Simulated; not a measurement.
# Run report: C9H, geometry relaxation (part 1 of 3)

C9H (slab, 10 atoms in the cell), computed with DFT PBE+D3(BJ), scalar-relativistic, plane waves, PAW, no spin polarisation.

The structure derives from an entry of the Crystallography Open Database. The input holds or restrains some coordinates. It belongs to a series of runs on one base structure; here: CH put at a bridge C-C site.

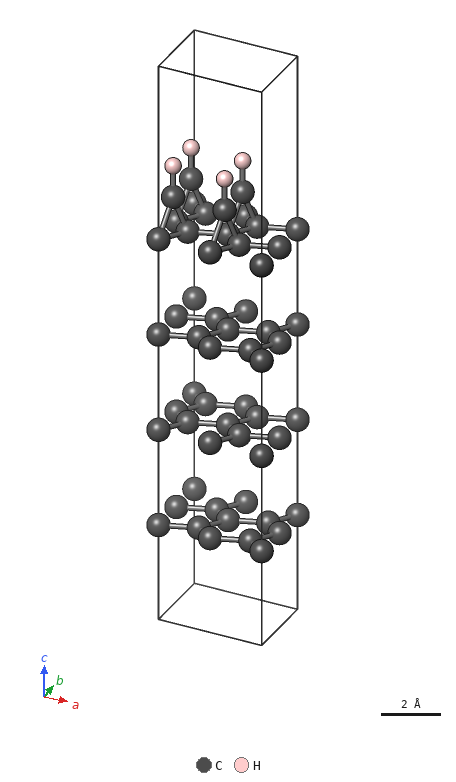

The starting structure (ball-and-stick view of the 2 × 2 repeat of the cell, with the vacuum cut short, seen slightly off an axis). An atom can appear more than once, as a periodic image.

The input
```yaml
crystal:
  lattice:
    - [2.4649796696, 0.0, 0.0]
    - [-1.2324898348, 2.1347350137, 0.0]
    - [0.0, 0.0, 30.2076501055]
  atoms:
    - { symbol: C, position: [0.0, 0.0, 0.2813856823] }
    - { symbol: C, position: [0.6666666667, 0.3333333333, 0.2813856745] }
    - { symbol: C, position: [0.0, 0.0, 0.3929208932] }
    - { symbol: C, position: [0.3333333333, 0.6666666667, 0.3929208853] }
    - { symbol: C, position: [0.0, 0.0, 0.504456104] }
    - { symbol: C, position: [0.6666666667, 0.3333333333, 0.5044560961] }
    - { symbol: C, position: [0.0, 0.0, 0.6159913148] }
    - { symbol: C, position: [0.3333333333, 0.6666666667, 0.615991307] }
    - { symbol: C, position: [0.1666666667, 0.3333333333, 0.6610130228] }
    - { symbol: H, position: [0.1666666667, 0.3333333333, 0.6974276395] }
basis:
  ecutwfc: 420
kpoints:
  mp_grid: { grid: [12, 12, 1] }
hamiltonian:
  xc: pbe
  dispersion: d3bj
scf:
  occupations: { method: gaussian, width: 0.1 }
output:
  forces: true
  eigenvalues: true
  write_density: true
  write_potential: true
  elf: true
  volumetric_format: npy
relax:
  adjacent_minimum: "off"
  f_tol: 0.03
  max_steps: 70
  constraints: [{ sites: [0, 1, 2, 3] }]
efield:
  axis: 3
  dipole_correction: true
  ramp_width: 0.04
```

Run on 2 threads of AMD EPYC (Zen 3), 32 GiB of memory available, shared host.

Launch command:
```bash
dft run input.yaml --threads 2 --pin off --max-ram 5120MiB --backend cpu --events-out ev --progress --plain --runs-dir out
```

Output
```
Engine: dft, x86_64-unknown-linux-gnu
Pseudopotentials: kind: paw
Pseudopotential: C, paw, valence charge 4, recommended cutoff 420 eV (normal), C.paw
Pseudopotential: H, paw, valence charge 1, recommended cutoff 420 eV (normal), H.paw
Functional definition: PBE
  parameter kappa = 0.804
  parameter beta = 0.06672455060314922
  exchange = pbe_x(kappa = kappa, mu = beta*pi^2/3)
  correlation = pbe_c(beta = beta)
Crystal: 10 atoms, lattice volume = 158.955 Å³
Basis set: ecut = 420 eV, 2999 PW (Γ), exchange–correlation on 36×36×432 points (8 copies of the dense FFT grid, shifted against one another)
Bands: 29, of which v1, the nominal top of the filled ones, is band 19 counted from 1 (18 counted from 0)
Symmetry: 2 space group operations
Space group: Cm (ITA 8), of the structure as read, at distance tolerance 5.4e-5 Å
k-points: 43 of 144 (time reversal used)
Non-local potential: C, projectors of the file, l = 0: 2, l = 1: 2, l = 2: 1
Non-local potential: H, projectors of the file, l = 0: 2, l = 1: 1
PAW form: soft (Blöchl's): semilocal exchange-correlation on the pseudo side does not see the compensation charge
PAW one-centre angular grid: C, 110 points (default); XC on 64 Gauss nodes
PAW one-centre angular grid: H, 110 points (default); XC on 64 Gauss nodes
Initial density: superposition of atomic densities (neutral atoms: chi_scale 0, normalization atom), corrected by the library's trained network
Initial wavefunctions: pseudopotential atomic-orbital guess
Functional: x = pbe(κ = 0.804, μ = 0.2195149727645171), c = pbe(β = 0.06672455060314922)
SCF iter   1: F=—  HF=-2270.062318 eV  |F-HF|=—  |Δ(HF+E_count)|=         —  Δρ=1.02e-2  dr2=4.26e-1  ethr=1.77e-3  p=0.028 e·Å  D=3.20e-2 V/Å  ΔV_dip=-0.97 eV  dr2_dipole=2.28e-1  V_vac-E_F(+/−)=2.90/3.87 eV  ⟨swp⟩=8.7  Hψ=7407  notcnv=0  defer=26
efield: sawtooth ramp at fractional position 0.9694 (placed from the atoms, in the widest stretch of the axis that holds none; the zero of the levels goes with the place), width 0.0400; the density the first Hamiltonian is built on has a dipole p = 0.028 e·Å; the dipole correction subtracts the counter field D = 3.20e-2 V/Å, which shifts the + side's vacuum level by -0.97 eV against the − side's; the planar-averaged density in the ramp window peaks in size at 1.8e-5 e/Å³
preconditioner: auto → LDOS  [metal: Δε(μ)=0.027 eV  Ē_g=15.234 eV  σ=0.100 eV  W_gap=0.15  n_scr=20 (ndim 8)  ℏωp=17.9 eV  f_vac=0.493  D(μ)=1.11/eV (n_scr^D=10)  β→1.0]
SCF iter   2: F=—  HF=-2270.362951 eV  |F-HF|=—  |Δ(HF+E_count)|=   3.01e-1  Δρ=1.16e-2  dr2=1.06e1  ethr=1.15e-3  p=0.174 e·Å  D=1.99e-1 V/Å  ΔV_dip=-6.00 eV  dr2_dipole=1.01e1  V_vac-E_F(+/−)=0.16/6.16 eV  ⟨swp⟩=4.0  Hψ=2610  notcnv=0  defer=217  recentre
SCF iter   3: F=—  HF=-2270.024733 eV  |F-HF|=—  |Δ(HF+E_count)|=   3.38e-1  Δρ=6.93e-3  dr2=2.34e-1  ethr=1.15e-3  p=0.031 e·Å  D=3.53e-2 V/Å  ΔV_dip=-1.07 eV  dr2_dipole=1.44e-1  V_vac-E_F(+/−)=2.82/3.88 eV  ⟨swp⟩=3.1  Hψ=2470  notcnv=0  defer=159
SCF iter   4: F=—  HF=-2269.987994 eV  |F-HF|=—  |Δ(HF+E_count)|=   3.67e-2  Δρ=2.59e-3  dr2=3.08e-2  ethr=6.33e-4  p=0.069 e·Å  D=7.88e-2 V/Å  ΔV_dip=-2.38 eV  dr2_dipole=1.23e-3  V_vac-E_F(+/−)=1.94/4.32 eV  ⟨swp⟩=2.7  Hψ=1881  notcnv=0  defer=178
SCF iter   5: F=—  HF=-2269.987377 eV  |F-HF|=—  |Δ(HF+E_count)|=   6.17e-4  Δρ=1.07e-3  dr2=8.64e-3  ethr=8.32e-5  p=0.061 e·Å  D=6.93e-2 V/Å  ΔV_dip=-2.09 eV  dr2_dipole=5.44e-4  V_vac-E_F(+/−)=2.18/4.28 eV  ⟨swp⟩=2.1  Hψ=1360  notcnv=0  defer=176
SCF iter   6: F=—  HF=-2269.987757 eV  |F-HF|=—  |Δ(HF+E_count)|=   3.80e-4  Δρ=6.81e-4  dr2=1.53e-2  ethr=2.34e-5  p=0.053 e·Å  D=5.99e-2 V/Å  ΔV_dip=-1.81 eV  dr2_dipole=1.50e-2  V_vac-E_F(+/−)=2.40/4.21 eV  ⟨swp⟩=2.2  Hψ=1643  notcnv=0  defer=177
SCF iter   7: F=—  HF=-2269.987162 eV  |F-HF|=—  |Δ(HF+E_count)|=   5.95e-4  Δρ=3.64e-4  dr2=1.23e-3  ethr=2.34e-5  p=0.057 e·Å  D=6.51e-2 V/Å  ΔV_dip=-1.97 eV  dr2_dipole=5.55e-5  V_vac-E_F(+/−)=2.32/4.29 eV  ⟨swp⟩=1.4  Hψ=1156  notcnv=0  defer=176
SCF iter   8: F=—  HF=-2269.987127 eV  |F-HF|=—  |Δ(HF+E_count)|=   3.42e-5  Δρ=1.95e-4  dr2=1.14e-3  ethr=3.34e-6  p=0.059 e·Å  D=6.75e-2 V/Å  ΔV_dip=-2.04 eV  dr2_dipole=8.65e-4  V_vac-E_F(+/−)=2.26/4.30 eV  ⟨swp⟩=1.5  Hψ=1580  notcnv=0  defer=170
SCF iter   9: F=—  HF=-2269.987100 eV  |F-HF|=—  |Δ(HF+E_count)|=   2.71e-5  Δρ=8.19e-5  dr2=3.84e-5  ethr=3.07e-6  p=0.059 e·Å  D=6.71e-2 V/Å  ΔV_dip=-2.03 eV  dr2_dipole=2.85e-5  V_vac-E_F(+/−)=2.25/4.28 eV  ⟨swp⟩=1.0  Hψ=1051  notcnv=0  defer=170
SCF iter  10: F=—  HF=-2269.987108 eV  |F-HF|=—  |Δ(HF+E_count)|=   7.88e-6  Δρ=5.75e-5  dr2=7.17e-5  ethr=6.08e-8  p=0.060 e·Å  D=6.79e-2 V/Å  ΔV_dip=-2.05 eV  dr2_dipole=4.06e-5  V_vac-E_F(+/−)=2.23/4.28 eV  ⟨swp⟩=26.6  Hψ=13160  notcnv=0
SCF iter  11: F=-2269.987067 eV  HF=-2269.987107 eV  |F-HF|=3.98e-5  |Δ(HF+E_count)|=   1.57e-6  Δρ=3.28e-5  dr2=2.17e-5  ethr=6.08e-8  p=0.059 e·Å  D=6.76e-2 V/Å  ΔV_dip=-2.04 eV  dr2_dipole=2.12e-5  V_vac-E_F(+/−)=2.24/4.28 eV  ⟨swp⟩=15.5  Hψ=10541  notcnv=0
SCF 1 converged in 11 iterations: F = -2269.987067 eV  dr2 = 2.17e-5
  greatest PAW one-centre occupation: 0.675 electrons in one spin orbital (limit 2), on the C atom at site 6 (counted from 0), in its partial waves of l = 0
relax step   1: F+E_penalty+E_count = -2269.98706683 eV  Δ(F+E_penalty+E_count) = +0.000e0 eV  max|allowed force component| = 1.344e0 eV/Å  Δτ_max = 0.0000 Å  (11 SCF iters, dr2 threshold 2.25e-5 eV, accepted)
Initial density: handed on by an earlier stage of this run
Initial wavefunctions: those handed on with the density
SCF iter   1: F=—  HF=-2270.332879 eV  |F-HF|=—  |Δ(HF+E_count)|=         —  Δρ=2.69e-2  dr2=1.27e0  ethr=3.10e-3  p=0.059 e·Å  D=6.76e-2 V/Å  ΔV_dip=-2.04 eV  dr2_dipole=4.37e-2  V_vac-E_F(+/−)=2.39/4.43 eV  ⟨swp⟩=4.4  Hψ=4986  notcnv=0  defer=90
efield: sawtooth ramp at fractional position 0.9694 (handed on by an earlier solve), width 0.0400; the density the first Hamiltonian is built on has a dipole p = 0.059 e·Å; the dipole correction subtracts the counter field D = 6.76e-2 V/Å, which shifts the + side's vacuum level by -2.04 eV against the − side's; the planar-averaged density in the ramp window peaks in size at 1.5e-6 e/Å³
preconditioner: auto → LDOS  [insulator: Δε(μ)=0.159 eV  Ē_g=15.094 eV  σ=0.100 eV  W_gap=0.73  n_scr=20 (ndim 8)  ℏωp=17.9 eV  f_vac=0.503  D(μ)=0.67/eV (n_scr^D=8)  ε∞_Penn≈2.4  β→1.0]
SCF iter   2: F=—  HF=-2270.750030 eV  |F-HF|=—  |Δ(HF+E_count)|=   4.17e-1  Δρ=1.91e-2  dr2=4.66e0  ethr=3.10e-3  p=0.117 e·Å  D=1.33e-1 V/Å  ΔV_dip=-4.03 eV  dr2_dipole=2.61e-1  V_vac-E_F(+/−)=0.12/4.15 eV  ⟨swp⟩=3.2  Hψ=2755  notcnv=0  defer=206  recentre
SCF iter   3: F=—  HF=-2270.077022 eV  |F-HF|=—  |Δ(HF+E_count)|=   6.73e-1  Δρ=8.80e-3  dr2=8.55e-2  ethr=3.10e-3  p=0.071 e·Å  D=8.04e-2 V/Å  ΔV_dip=-2.43 eV  dr2_dipole=9.71e-4  V_vac-E_F(+/−)=1.89/4.32 eV  ⟨swp⟩=3.1  Hψ=2776  notcnv=0  defer=177
SCF iter   4: F=—  HF=-2270.080130 eV  |F-HF|=—  |Δ(HF+E_count)|=   3.11e-3  Δρ=2.94e-3  dr2=1.26e-1  ethr=2.31e-4  p=0.072 e·Å  D=8.21e-2 V/Å  ΔV_dip=-2.48 eV  dr2_dipole=1.72e-2  V_vac-E_F(+/−)=1.70/4.18 eV  ⟨swp⟩=2.4  Hψ=2102  notcnv=0  defer=197
SCF iter   5: F=—  HF=-2270.060932 eV  |F-HF|=—  |Δ(HF+E_count)|=   1.92e-2  Δρ=9.13e-4  dr2=9.34e-3  ethr=2.31e-4  p=0.076 e·Å  D=8.65e-2 V/Å  ΔV_dip=-2.61 eV  dr2_dipole=3.07e-4  V_vac-E_F(+/−)=1.68/4.29 eV  ⟨swp⟩=2.1  Hψ=1825  notcnv=0  defer=199
SCF iter   6: F=—  HF=-2270.059397 eV  |F-HF|=—  |Δ(HF+E_count)|=   1.53e-3  Δρ=3.20e-4  dr2=1.73e-3  ethr=2.53e-5  p=0.075 e·Å  D=8.57e-2 V/Å  ΔV_dip=-2.59 eV  dr2_dipole=3.44e-4  V_vac-E_F(+/−)=1.68/4.27 eV  ⟨swp⟩=2.0  Hψ=1494  notcnv=0  defer=196
SCF iter   7: F=—  HF=-2270.059322 eV  |F-HF|=—  |Δ(HF+E_count)|=   7.49e-5  Δρ=1.41e-4  dr2=1.75e-4  ethr=4.69e-6  p=0.075 e·Å  D=8.55e-2 V/Å  ΔV_dip=-2.58 eV  dr2_dipole=1.22e-7  V_vac-E_F(+/−)=1.69/4.27 eV  ⟨swp⟩=1.2  Hψ=1063  notcnv=0  defer=196
SCF iter   8: F=-2270.059306 eV  HF=-2270.059313 eV  |F-HF|=7.10e-6  |Δ(HF+E_count)|=   9.40e-6  Δρ=5.69e-5  dr2=1.33e-5  ethr=2.70e-7  p=0.075 e·Å  D=8.52e-2 V/Å  ΔV_dip=-2.57 eV  dr2_dipole=1.01e-6  V_vac-E_F(+/−)=1.70/4.27 eV  ⟨swp⟩=24.8  Hψ=13682  notcnv=0
SCF 2 converged in 8 iterations: F = -2270.059306 eV  dr2 = 1.33e-5
[... from here on the iterations of each SCF are left out, up to the last one ...]
relax step   2: F+E_penalty+E_count = -2270.05930595 eV  Δ(F+E_penalty+E_count) = -7.224e-2 eV  max|allowed force component| = 1.266e0 eV/Å  Δτ_max = 0.1950 Å  (8 SCF iters, dr2 threshold 1.00e-4 eV, accepted)
efield: sawtooth ramp at fractional position 0.9694 (handed on by an earlier solve), width 0.0400; the density the first Hamiltonian is built on has a dipole p = 0.075 e·Å; the dipole correction subtracts the counter field D = 8.52e-2 V/Å, which shifts the + side's vacuum level by -2.57 eV against the − side's; the planar-averaged density in the ramp window peaks in size at 2.6e-6 e/Å³
preconditioner: auto → LDOS  [metal: Δε(μ)=0.001 eV  Ē_g=15.146 eV  σ=0.100 eV  W_gap=0.01  n_scr=20 (ndim 8)  ℏωp=17.9 eV  f_vac=0.504  D(μ)=1.05/eV (n_scr^D=10)  β→1.0]
SCF 3 converged in 14 iterations: F = -2270.122862 eV  dr2 = 5.36e-5
relax step   3: F+E_penalty+E_count = -2270.12286203 eV  Δ(F+E_penalty+E_count) = -6.356e-2 eV  max|allowed force component| = 6.279e-1 eV/Å  Δτ_max = 0.1403 Å  (14 SCF iters, dr2 threshold 1.00e-4 eV, accepted)
efield: sawtooth ramp at fractional position 0.9694 (handed on by an earlier solve), width 0.0400; the density the first Hamiltonian is built on has a dipole p = 0.085 e·Å; the dipole correction subtracts the counter field D = 9.72e-2 V/Å, which shifts the + side's vacuum level by -2.94 eV against the − side's; the planar-averaged density in the ramp window peaks in size at 3.2e-6 e/Å³
preconditioner: auto → LDOS  [metal: Δε(μ)=0.021 eV  Ē_g=15.033 eV  σ=0.100 eV  W_gap=0.12  n_scr=20 (ndim 8)  ℏωp=17.9 eV  f_vac=0.502  D(μ)=1.65/eV (n_scr^D=12)  β→1.0]
SCF 4 converged in 5 iterations: F = -2270.128762 eV  dr2 = 6.23e-5
relax step   4: F+E_penalty+E_count = -2270.12876239 eV  Δ(F+E_penalty+E_count) = -5.900e-3 eV  max|allowed force component| = 2.337e-1 eV/Å  Δτ_max = 0.0509 Å  (5 SCF iters, dr2 threshold 9.70e-5 eV, accepted)
efield: sawtooth ramp at fractional position 0.9694 (handed on by an earlier solve), width 0.0400; the density the first Hamiltonian is built on has a dipole p = 0.086 e·Å; the dipole correction subtracts the counter field D = 9.84e-2 V/Å, which shifts the + side's vacuum level by -2.97 eV against the − side's; the planar-averaged density in the ramp window peaks in size at 3.5e-6 e/Å³
preconditioner: auto → LDOS  [metal: Δε(μ)=0.013 eV  Ē_g=15.041 eV  σ=0.100 eV  W_gap=0.07  n_scr=20 (ndim 8)  ℏωp=17.9 eV  f_vac=0.504  D(μ)=1.70/eV (n_scr^D=12)  β→1.0]
SCF 5 converged in 8 iterations: F = -2270.130143 eV  dr2 = 2.55e-7
relax step   5: F+E_penalty+E_count = -2270.13014281 eV  Δ(F+E_penalty+E_count) = -1.380e-3 eV  max|allowed force component| = 4.283e-2 eV/Å  Δτ_max = 0.0398 Å  (8 SCF iters, dr2 threshold 7.57e-6 eV, accepted)
efield: sawtooth ramp at fractional position 0.9694 (handed on by an earlier solve), width 0.0400; the density the first Hamiltonian is built on has a dipole p = 0.086 e·Å; the dipole correction subtracts the counter field D = 9.82e-2 V/Å, which shifts the + side's vacuum level by -2.97 eV against the − side's; the planar-averaged density in the ramp window peaks in size at 2.4e-6 e/Å³
preconditioner: auto → LDOS  [metal: Δε(μ)=0.002 eV  Ē_g=15.042 eV  σ=0.100 eV  W_gap=0.01  n_scr=20 (ndim 8)  ℏωp=17.9 eV  f_vac=0.505  D(μ)=1.69/eV (n_scr^D=12)  β→1.0]
SCF 6 converged in 12 iterations: F = -2270.131091 eV  dr2 = 2.34e-10
relax step   6: F+E_penalty+E_count = -2270.13109148 eV  Δ(F+E_penalty+E_count) = -9.487e-4 eV  max|allowed force component| = 1.333e-1 eV/Å  Δτ_max = 0.0566 Å  (12 SCF iters, accepted)
efield: sawtooth ramp at fractional position 0.9694 (handed on by an earlier solve), width 0.0400; the density the first Hamiltonian is built on has a dipole p = 0.086 e·Å; the dipole correction subtracts the counter field D = 9.77e-2 V/Å, which shifts the + side's vacuum level by -2.95 eV against the − side's; the planar-averaged density in the ramp window peaks in size at 2.5e-6 e/Å³
preconditioner: auto → LDOS  [metal: Δε(μ)=0.014 eV  Ē_g=15.045 eV  σ=0.100 eV  W_gap=0.08  n_scr=20 (ndim 8)  ℏωp=17.9 eV  f_vac=0.506  D(μ)=1.69/eV (n_scr^D=12)  β→1.0]
SCF 7 converged in 11 iterations: F = -2270.131730 eV  dr2 = 4.64e-10
relax step   7: F+E_penalty+E_count = -2270.13172974 eV  Δ(F+E_penalty+E_count) = -6.383e-4 eV  max|allowed force component| = 1.501e-1 eV/Å  Δτ_max = 0.0646 Å  (11 SCF iters, dr2 threshold 1.11e-6 eV, accepted)
efield: sawtooth ramp at fractional position 0.9694 (handed on by an earlier solve), width 0.0400; the density the first Hamiltonian is built on has a dipole p = 0.086 e·Å; the dipole correction subtracts the counter field D = 9.75e-2 V/Å, which shifts the + side's vacuum level by -2.94 eV against the − side's; the planar-averaged density in the ramp window peaks in size at 2.5e-6 e/Å³
preconditioner: auto → LDOS  [metal: Δε(μ)=0.012 eV  Ē_g=15.042 eV  σ=0.100 eV  W_gap=0.07  n_scr=20 (ndim 8)  ℏωp=17.9 eV  f_vac=0.506  D(μ)=1.71/eV (n_scr^D=12)  β→1.0]
SCF 8 converged in 5 iterations: F = -2270.132128 eV  dr2 = 1.87e-5
  greatest PAW one-centre occupation: 0.680 electrons in one spin orbital (limit 2), on the C atom at site 7 (counted from 0), in its partial waves of l = 0
relax step   8: F+E_penalty+E_count = -2270.13212831 eV  Δ(F+E_penalty+E_count) = -3.986e-4 eV  max|allowed force component| = 6.360e-2 eV/Å  Δτ_max = 0.0522 Å  (5 SCF iters, dr2 threshold 2.25e-5 eV, accepted)
SCF iter   1: F=—  HF=-2270.140380 eV  |F-HF|=—  |Δ(HF+E_count)|=         —  Δρ=6.06e-3  dr2=2.70e-2  ethr=7.69e-4  p=0.086 e·Å  D=9.76e-2 V/Å  ΔV_dip=-2.95 eV  dr2_dipole=6.01e-6  V_vac-E_F(+/−)=1.33/4.28 eV  ⟨swp⟩=3.8  Hψ=3375  notcnv=0  defer=180
efield: sawtooth ramp at fractional position 0.9694 (handed on by an earlier solve), width 0.0400; the density the first Hamiltonian is built on has a dipole p = 0.086 e·Å; the dipole correction subtracts the counter field D = 9.76e-2 V/Å, which shifts the + side's vacuum level by -2.95 eV against the − side's; the planar-averaged density in the ramp window peaks in size at 2.6e-6 e/Å³
preconditioner: auto → LDOS  [metal: Δε(μ)=0.007 eV  Ē_g=15.038 eV  σ=0.100 eV  W_gap=0.04  n_scr=20 (ndim 8)  ℏωp=17.9 eV  f_vac=0.506  D(μ)=1.73/eV (n_scr^D=12)  β→1.0]
SCF iter   2: F=—  HF=-2270.133981 eV  |F-HF|=—  |Δ(HF+E_count)|=   6.40e-3  Δρ=1.70e-3  dr2=6.44e-3  ethr=7.30e-5  p=0.085 e·Å  D=9.72e-2 V/Å  ΔV_dip=-2.94 eV  dr2_dipole=1.25e-4  V_vac-E_F(+/−)=1.35/4.28 eV  ⟨swp⟩=2.0  Hψ=2550  notcnv=0  defer=191
SCF iter   3: F=—  HF=-2270.132765 eV  |F-HF|=—  |Δ(HF+E_count)|=   1.22e-3  Δρ=6.14e-4  dr2=2.30e-3  ethr=1.74e-5  p=0.086 e·Å  D=9.77e-2 V/Å  ΔV_dip=-2.95 eV  dr2_dipole=2.00e-6  V_vac-E_F(+/−)=1.33/4.28 eV  ⟨swp⟩=2.1  Hψ=1847  notcnv=0  defer=191
SCF iter   4: F=—  HF=-2270.132177 eV  |F-HF|=—  |Δ(HF+E_count)|=   5.87e-4  Δρ=1.58e-4  dr2=3.39e-5  ethr=6.22e-6  p=0.086 e·Å  D=9.76e-2 V/Å  ΔV_dip=-2.95 eV  dr2_dipole=4.84e-7  V_vac-E_F(+/−)=1.33/4.28 eV  ⟨swp⟩=2.0  Hψ=1434  notcnv=0  defer=191
SCF iter   5: F=—  HF=-2270.132222 eV  |F-HF|=—  |Δ(HF+E_count)|=   4.45e-5  Δρ=7.36e-5  dr2=6.81e-6  ethr=9.17e-8  p=0.086 e·Å  D=9.77e-2 V/Å  ΔV_dip=-2.95 eV  dr2_dipole=1.98e-7  V_vac-E_F(+/−)=1.33/4.28 eV  ⟨swp⟩=2.0  Hψ=1802  notcnv=0  defer=190
SCF iter   6: F=—  HF=-2270.132224 eV  |F-HF|=—  |Δ(HF+E_count)|=   2.66e-6  Δρ=3.88e-5  dr2=2.21e-6  ethr=1.84e-8  p=0.086 e·Å  D=9.77e-2 V/Å  ΔV_dip=-2.95 eV  dr2_dipole=3.15e-8  V_vac-E_F(+/−)=1.33/4.28 eV  ⟨swp⟩=2.0  Hψ=1800  notcnv=0  defer=189
SCF iter   7: F=—  HF=-2270.132225 eV  |F-HF|=—  |Δ(HF+E_count)|=   7.42e-7  Δρ=1.16e-5  dr2=1.38e-7  ethr=5.98e-9  p=0.086 e·Å  D=9.77e-2 V/Å  ΔV_dip=-2.95 eV  dr2_dipole=1.16e-8  V_vac-E_F(+/−)=1.33/4.28 eV  ⟨swp⟩=2.0  Hψ=1752  notcnv=0  defer=189
SCF iter   8: F=-2270.132226 eV  HF=-2270.132226 eV  |F-HF|=1.24e-7  |Δ(HF+E_count)|=   5.21e-7  Δρ=2.81e-6  dr2=1.89e-8  ethr=2.70e-10  p=0.086 e·Å  D=9.77e-2 V/Å  ΔV_dip=-2.95 eV  dr2_dipole=3.65e-9  V_vac-E_F(+/−)=1.33/4.28 eV  ⟨swp⟩=18.8  Hψ=10821  notcnv=0
SCF 9 converged in 8 iterations: F = -2270.132226 eV  dr2 = 1.89e-8
relax step   9: F+E_penalty+E_count = -2270.13222574 eV  Δ(F+E_penalty+E_count) = -9.742e-5 eV  max|allowed force component| = 2.316e-2 eV/Å  Δτ_max = 0.0406 Å  (8 SCF iters, accepted)
```

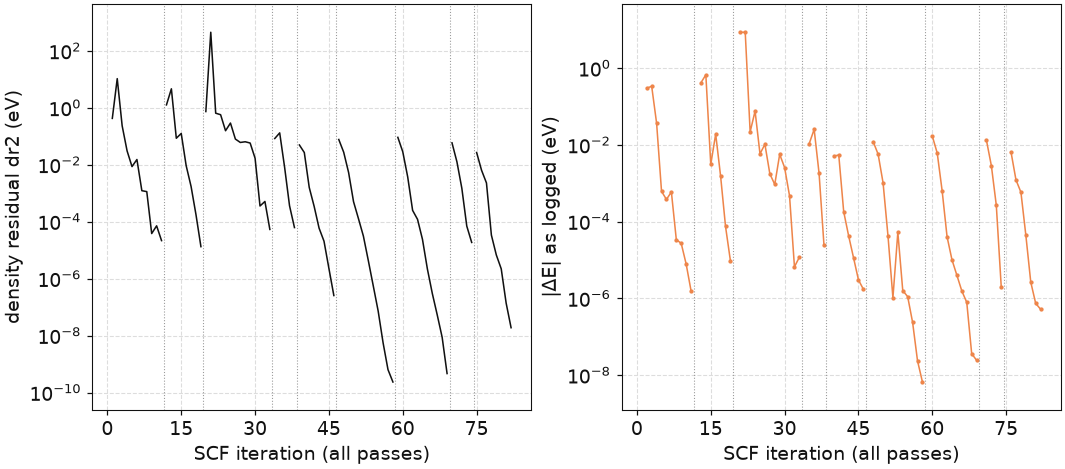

Convergence of the self-consistent field: density residual dr2 and size of the energy change against the SCF iteration. The dotted lines part the SCF passes of the relaxation: geometry steps, rejected trials and re-solves on a re-selected basis. The 9 passes take 5 to 14 iterations each, 82 in all.

Timing: the PBE+D3(BJ) relaxation behind this (10 atoms in its input) took 86 s (wall time) on 2 threads of AMD EPYC 7R43 (Zen 3). The machine was shared, so the time is rough. The program was a development build.
